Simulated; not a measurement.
**Two runs on CoSi**

System: CoSi (P2₁3, 8 atoms in the cell).
Method of run A: Kohn-Sham DFT of a periodic cell, BLYP with D4, built-in PAW, spin-polarised.

The structure derives from an entry of the Crystallography Open Database. Text and figures count atoms from 1; the logs count them from 0 in places.

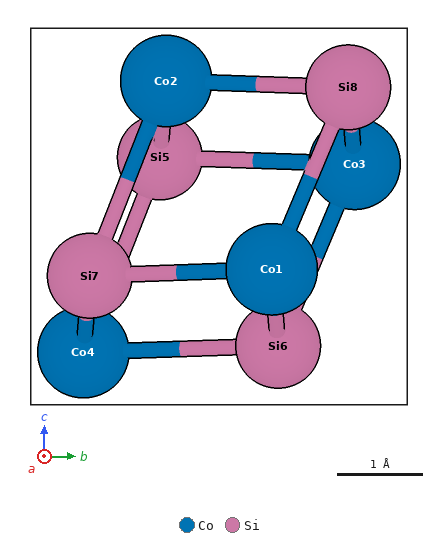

The input geometry (ball-and-stick view of the cell of the calculation, along the a axis; atoms are numbered from 1 in the order of the input). Near neighbours in the crystal (not all of them lie inside the picture): Co has 7 Si at 2.28 to 2.47 Å; Si has 7 Co at 2.28 to 2.47 Å.

**The input, run A**
```yaml
crystal:
  lattice:
    - [4.438, 0.0, 0.0]
    - [0.0, 4.438, 0.0]
    - [0.0, 0.0, 4.438]
  atoms:
    - { symbol: Co, position: [0.86, 0.64, 0.36], spin: 2.0 }
    - { symbol: Co, position: [0.64, 0.36, 0.86], spin: 2.0 }
    - { symbol: Co, position: [0.36, 0.86, 0.64], spin: 2.0 }
    - { symbol: Co, position: [0.14, 0.14, 0.14], spin: 2.0 }
    - { symbol: Si, position: [0.157, 0.343, 0.657] }
    - { symbol: Si, position: [0.343, 0.657, 0.157] }
    - { symbol: Si, position: [0.657, 0.157, 0.343] }
    - { symbol: Si, position: [0.843, 0.843, 0.843] }
hamiltonian:
  xc: blyp
  pseudopotentials: { kind: paw }
  dispersion: d4
magnetization:
  spin_polarized: true
kpoints:
  mp_grid: { grid: [6, 6, 6] }
scf:
  occupations: { method: fermi_dirac, width: 0.05 }
output:
  forces: true
  stress: true
  write_density: true
  write_potential: true
  elf: true
  volumetric_format: npy
relax:
  f_tol: 0.01
  max_steps: 40
  cell: { stress_tol: 0.05 }
```

Launched with:
```bash
dft run input.yaml --threads 4 --pin off --max-ram 11264MiB --backend cpu --events-out ev --progress --plain --runs-dir out
```

Hardware: 4 threads of Arm Neoverse V2, 24 GiB of memory available, shared host.

**Output, shortened to warnings, some set-up lines, iterations and results (run A)**
```
WARN: the starting moments were not kept: the SCF closed with an absolute magnetisation of 1.1e-6 μB, where they sum to 8 μB in size (4 sites). That is at most 0.1 of that sum. Measured as dr2_m measures the in/out step, that magnetisation stands 2.8e-13 eV from none, at or under the dr2_threshold of 1.0e-7 eV: it is no larger than a step whose dr2_m would equal this threshold. The system may …
Basis set: ecut = 420 eV, 1743 PW (Γ), exchange–correlation on 60×60×60 points (8 copies of the dense FFT grid, shifted against one another)
Symmetry: 12 space group operations
k-points: 24 of 216 (time reversal used)
Initial density: superposition of atomic densities (chi_scale 0.1, normalization cell)
[...]
SCF iter   1: F=—  HF=-23095.366167 eV  |F-HF|=—  |Δ(HF+E_count)|=         —  Δρ=8.22e-2 (↑8.22e-2 ↓3.46e-2)  dr2=3.31e0  dr2_m=1.84e0  M=4.451 μB ∫|m|=6.112 μB  β_m=0.30  …
SCF iter   2: F=—  HF=-23095.602450 eV  |F-HF|=—  |Δ(HF+E_count)|=   2.36e-1  Δρ=5.61e-2 (↑4.12e-2 ↓5.61e-2)  dr2=8.39e-1  dr2_m=1.73e0  M=3.983 μB ∫|m|=5.555 μB  β_m=0.46  …
SCF iter   3: F=—  HF=-23099.878806 eV  |F-HF|=—  |Δ(HF+E_count)|=    4.28e0  Δρ=5.94e-2 (↑3.20e-2 ↓5.94e-2)  dr2=1.31e0  dr2_m=1.57e0  M=3.424 μB ∫|m|=4.804 μB  β_m=0.45  …
SCF iter   4: F=—  HF=-23103.089495 eV  |F-HF|=—  |Δ(HF+E_count)|=    3.21e0  Δρ=4.83e-2 (↑2.75e-2 ↓4.83e-2)  dr2=7.89e-1  dr2_m=1.11e0  M=2.582 μB ∫|m|=3.747 μB  β_m=0.23  …
SCF iter   5: F=—  HF=-23104.074227 eV  |F-HF|=—  |Δ(HF+E_count)|=   9.85e-1  Δρ=3.91e-2 (↑3.91e-2 ↓1.24e-2)  dr2=5.30e-1  dr2_m=4.52e-1  M=2.069 μB ∫|m|=2.944 μB  β_m=0.73  …
[... 57 lines ...]
SCF iter   7: F=—  HF=-23105.039315 eV  |F-HF|=—  |Δ(HF+E_count)|=   9.21e-9  Δρ=4.05e-7 (↑4.05e-7 ↓4.05e-7)  dr2=3.89e-10  dr2_m=5.83e-16  M=0.000 μB ∫|m|=0.000 μB  β_m=0.95 …
SCF iter   8: F=—  HF=-23105.039315 eV  |F-HF|=—  |Δ(HF+E_count)|=  2.18e-11  Δρ=2.79e-8 (↑2.79e-8 ↓2.76e-8)  dr2=1.22e-12  dr2_m=4.41e-17  M=0.000 μB ∫|m|=0.000 μB  β_m=0.97 …
SCF iter   9: F=-23105.039315 eV  HF=-23105.039315 eV  |F-HF|=3.64e-12  |Δ(HF+E_count)|=    0.00e0  Δρ=3.49e-8 (↑3.44e-8 ↓3.49e-8)  dr2=2.69e-12  dr2_m=6.54e-17  M=0.000 μB …
SCF 6 converged in 9 iterations: F = -23105.039315 eV  dr2 = 2.69e-12
relax step   6: F+E_penalty+E_count = -23105.03931514 eV  Δ(F+E_penalty+E_count) = +1.544e-3 eV  max|allowed force component| = 9.361e-4 eV/Å  Δτ_max = 0.0000 Å  P = -0.036 …
basis re-selected at this cell: Δ(F+E_penalty+E_count) = +1.544e-3 eV, ΔP = -0.039 GPa vs the last step (what re-selecting the basis moved, of the pressure what is left beyond the Pulay correction that the steps carried, after the strain that the cell walked since its last selection, with what the …
SCF converged after 9 iterations
Magnetization: 0.0000 μB (42.0000 up, 42.0000 down)
Absolute magnetization: 0.0000 μB (∫|ρ↑−ρ↓|, with the PAW one-centre terms)
Spin contamination: 0.0000 ħ² per cell (⟨S²⟩ above its minimum at these occupations)
Per-site moments (μB) at R_I (Å): [(1.851150303050363e-11, 0.9497310680451542), (1.8511119628395804e-11, 0.9497310680451542), (1.8510961025625892e-11, 0.9497310680451542), (1.8511245492287466e-11, 0.9497310680451547), (-8.362076251322724e-11, 0.9497310680451542), (-8.362052458102464e-11, …
Free energy (F): -23105.039315 eV
Harris-Foulkes:  -23105.039315 eV  (|F-HF|=3.64e-12)
Internal energy: -23105.026015 eV  (E = F + TS)
E sigma→0 (E₀):  -23105.032665 eV
Entropy (-TS):   -0.013300 eV (-1.663 meV/atom)
Fermi energy:    17.651891 eV
--- Per-component energies (eV) ---
  E_band       = -868.129174
  E_kinetic    = 2019.905772
  E_local      = -14115.529276  (includes V_loc(G=0)·N_el)
  E_nonlocal   = 1926.412105
  E_hartree    = 6148.196150
  E_xc         = -858.838234
  E_vxc        = -1009.015531  (∫ρ·V_xc dr)
  E_paw        = -8184.967104  (= ΣΔE_a)
  E_vpaw       = -1986.294520  (= ΣTr[D̂ρ^β])
  E_aug_tail   = 0.000234  (compensation charges beyond the density's cutoff)
  E_ewald      = -10032.236062
  E_disp       = -8.055751  (pairwise vdW)
  E_core_change = 0.086152  (= ΣΔE_core)
  E_smearing   = -0.013300  (= −TS)
  E_closure    = 0.000000  (closes the sum)
  Σ components = -23105.039315   (vs F -23105.039315, Δ=0.00e0)
--- Forces (eV/Å), atoms counted from 1 ---
  atom   1  Co     0.00093615    -0.00093615     0.00093615
  atom   2  Co    -0.00093615     0.00093615     0.00093615
  atom   3  Co     0.00093615     0.00093615    -0.00093615
  atom   4  Co    -0.00093615    -0.00093615    -0.00093615
  atom   5  Si    -0.00093183     0.00093183    -0.00093183
  atom   6  Si     0.00093183    -0.00093183    -0.00093183
[...]
```

The input of run B differs as follows (lines with − go, lines with + come):
```diff
-  xc: blyp
+  xc: revpbe
-  dispersion: d4
-  write_density: true
-  write_potential: true
-  elf: true
-  volumetric_format: npy
```

Predict how the results change.

The total energies belong to different models, so their difference says nothing on which is more stable or more accurate. The volume per atom goes from 10.62 to 11.02 Å³. The functional changes from BLYP to revPBE. The SCF takes 62 iterations over all geometry steps against 55.

**Output, shortened to warnings, some set-up lines, iterations and results (run B)**
```
WARN: the starting moments were not kept: the SCF closed with an absolute magnetisation of 9.6e-7 μB, where they sum to 8 μB in size (4 sites). That is at most 0.1 of that sum. Measured as dr2_m measures the in/out step, that magnetisation stands 2.8e-13 eV from none, at or under the dr2_threshold of 1.0e-7 eV: it is no larger than a step whose dr2_m would equal this threshold. The system may …
Basis set: ecut = 420 eV, 1743 PW (Γ), exchange–correlation on 60×60×60 points (8 copies of the dense FFT grid, shifted against one another)
Symmetry: 12 space group operations
k-points: 24 of 216 (time reversal used)
Initial density: superposition of atomic densities (chi_scale 0.1, normalization cell)
[...]
SCF iter   1: F=—  HF=-23067.382784 eV  |F-HF|=—  |Δ(HF+E_count)|=         —  Δρ=8.97e-2 (↑8.97e-2 ↓3.53e-2)  dr2=4.98e0  dr2_m=1.76e0  M=4.501 μB ∫|m|=6.195 μB  β_m=0.30  …
SCF iter   2: F=—  HF=-23066.498054 eV  |F-HF|=—  |Δ(HF+E_count)|=   8.85e-1  Δρ=5.35e-2 (↑4.31e-2 ↓5.35e-2)  dr2=8.62e-1  dr2_m=1.66e0  M=4.009 μB ∫|m|=5.657 μB  β_m=0.42  …
SCF iter   3: F=—  HF=-23070.111793 eV  |F-HF|=—  |Δ(HF+E_count)|=    3.61e0  Δρ=5.63e-2 (↑3.18e-2 ↓5.63e-2)  dr2=1.23e0  dr2_m=1.43e0  M=3.549 μB ∫|m|=5.003 μB  β_m=0.19  …
SCF iter   4: F=—  HF=-23071.942629 eV  |F-HF|=—  |Δ(HF+E_count)|=    1.83e0  Δρ=4.38e-2 (↑3.64e-2 ↓4.38e-2)  dr2=6.15e-1  dr2_m=1.20e0  M=3.219 μB ∫|m|=4.542 μB  β_m=0.11  …
SCF iter   5: F=—  HF=-23072.890492 eV  |F-HF|=—  |Δ(HF+E_count)|=   9.48e-1  Δρ=4.12e-2 (↑4.12e-2 ↓2.62e-2)  dr2=3.67e-1  dr2_m=8.25e-1  M=2.925 μB ∫|m|=4.090 μB  β_m=0.69  …
[... 66 lines ...]
SCF iter   6: F=—  HF=-23075.206211 eV  |F-HF|=—  |Δ(HF+E_count)|=   2.42e-6  Δρ=9.09e-7 (↑9.09e-7 ↓9.09e-7)  dr2=2.64e-9  dr2_m=1.44e-16  M=-0.000 μB ∫|m|=0.000 μB  β_m=0.92 …
SCF iter   7: F=—  HF=-23075.206211 eV  |F-HF|=—  |Δ(HF+E_count)|=   2.34e-9  Δρ=9.19e-8 (↑9.19e-8 ↓9.19e-8)  dr2=9.15e-12  dr2_m=8.00e-17  M=-0.000 μB ∫|m|=0.000 μB  …
SCF iter   8: F=-23075.206211 eV  HF=-23075.206211 eV  |F-HF|=0.00e0  |Δ(HF+E_count)|=  1.09e-11  Δρ=6.12e-8 (↑6.12e-8 ↓6.10e-8)  dr2=8.55e-12  dr2_m=1.20e-17  M=0.000 μB …
SCF 7 converged in 8 iterations: F = -23075.206211 eV  dr2 = 8.55e-12
relax step   7: F+E_penalty+E_count = -23075.20621065 eV  Δ(F+E_penalty+E_count) = -3.948e-4 eV  max|allowed force component| = 3.017e-5 eV/Å  Δτ_max = 0.0000 Å  P = +0.007 …
basis re-selected at this cell: Δ(F+E_penalty+E_count) = -3.948e-4 eV, ΔP = +0.006 GPa vs the last step (what re-selecting the basis moved, of the pressure what is left beyond the Pulay correction that the steps carried, after the strain that the cell walked since its last selection, with what the …
SCF converged after 8 iterations
Magnetization: 0.0000 μB (42.0000 up, 42.0000 down)
Absolute magnetization: 0.0000 μB (∫|ρ↑−ρ↓|, with the PAW one-centre terms)
Spin contamination: 0.0000 ħ² per cell (⟨S²⟩ above its minimum at these occupations)
Per-site moments (μB) at R_I (Å): [(5.514154610329531e-10, 0.9591340072170335), (5.514153315638531e-10, 0.9591340072170335), (5.514156862555689e-10, 0.9591340072170335), (5.514149705650952e-10, 0.9591340072170331), (-2.0683710688332092e-10, 0.9591340072170335), (-2.0683744044414657e-10, …
Free energy (F): -23075.206211 eV
Harris-Foulkes:  -23075.206211 eV  (|F-HF|=0.00e0)
Internal energy: -23075.192053 eV  (E = F + TS)
E sigma→0 (E₀):  -23075.199132 eV
Entropy (-TS):   -0.014157 eV (-1.770 meV/atom)
Fermi energy:    16.548100 eV
--- Per-component energies (eV) ---
  E_band       = -960.388346
  E_kinetic    = 2006.935819
  E_local      = -14272.748480  (includes V_loc(G=0)·N_el)
  E_nonlocal   = 1916.464779
  E_hartree    = 6193.601671
  E_xc         = -869.053498
  E_vxc        = -1023.422617  (∫ρ·V_xc dr)
  E_paw        = -8140.120423  (= ΣΔE_a)
  E_vpaw       = -1974.822008  (= ΣTr[D̂ρ^β])
  E_aug_tail   = 0.000406  (compensation charges beyond the density's cutoff)
  E_ewald      = -9910.064650
  E_core_change = -0.207678  (= ΣΔE_core)
  E_smearing   = -0.014157  (= −TS)
  E_closure    = 0.000000  (closes the sum)
  Σ components = -23075.206211   (vs F -23075.206211, Δ=0.00e0)
--- Forces (eV/Å), atoms counted from 1 ---
  atom   1  Co     0.00003017    -0.00003017     0.00003017
  atom   2  Co    -0.00003017     0.00003017     0.00003017
  atom   3  Co     0.00003017     0.00003017    -0.00003017
  atom   4  Co    -0.00003017    -0.00003017    -0.00003017
  atom   5  Si     0.00000155    -0.00000155     0.00000155
  atom   6  Si    -0.00000155     0.00000155     0.00000155
  atom   7  Si     0.00000155     0.00000155    -0.00000155
[...]
```

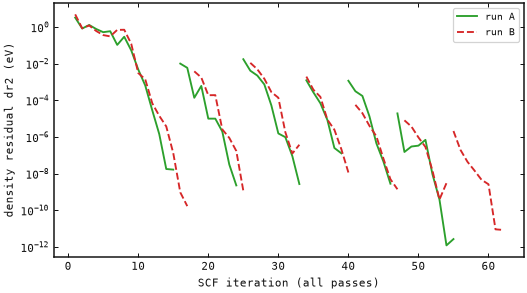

Convergence of the two runs: density residual dr2 against the SCF iteration. A break in a curve parts two SCF passes. Run A takes 55 iterations in all, and run B takes 62.

**The two runs side by side**

| quantity | run A | run B |
| --- | --- | --- |
| outcome | converged | converged |
| free energy per atom (eV) | −2888.1299 | −2884.4008 |
| energy per atom, smearing taken to zero (eV) | −2888.1291 | −2884.3999 |
| gap on the mesh (eV) | 0.00 | – |
| net moment of the cell (μB) | 0.00 | 0.00 |
| absolute moment of the cell (μB) | 0.00 | 0.00 |
| pressure (GPa) | −0.04 | 0.01 |
| volume per atom (Å³) | 10.62 | 11.02 |
| largest force (eV/Å) | 0.002 | 0.000 |
| SCF iterations | 55 | 62 |
| irreducible k-points | 24 | 24 |

For both runs: Warnings: starting moments were lost or changed. Points of doubt noted for this run: forces on files of another functional.

Wall-clock times with 8 atoms in the input: BLYP+D4 cell relaxation, 47 s on 4 threads of Arm Neoverse V2; revPBE cell relaxation, 51 s on 4 threads of Arm Neoverse V1. Each time covers all that its run computed. The machines were shared, and the program was a development build.
